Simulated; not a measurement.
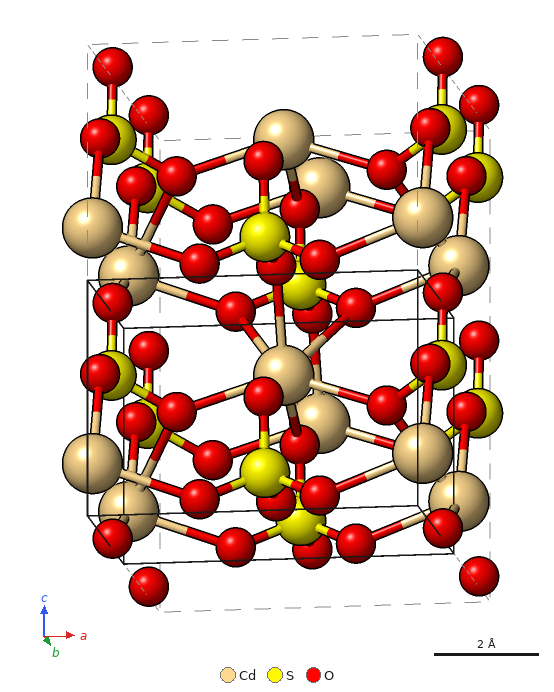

The figure gives a ball-and-stick picture of the atoms, viewed from a general direction. A block of 1×2×2 cells is shown, with one conventional unit cell in solid outline. Cell: a = 6.464 Å, b = 4.621 Å, c = 4.657 Å, α = 90.00°, β = 90.00°, γ = 90.00°.

Chemical formula CdSO₄. The structure has Pmn2_1 (No. 31) symmetry and a primitive orthorhombic lattice. With Z = 2, the cell contains 2 Cd, 2 S, 8 O. Neighbours within bonding distance: Cd 6, S 4 and O 2 to 3 (mean 2.5).

Provenance: a structure as deposited in the Crystallography Open Database. The picture shows the end point of a geometry optimisation with the program, DFT LDA, scalar-relativistic, plane waves, PAW.

The LDA cell relaxation behind this (12 atoms in its input) took 3.2 min (wall time) on 2 threads of Arm Neoverse V2, with a peak memory of 0.63 GiB. The host was shared, and the program was a development build.
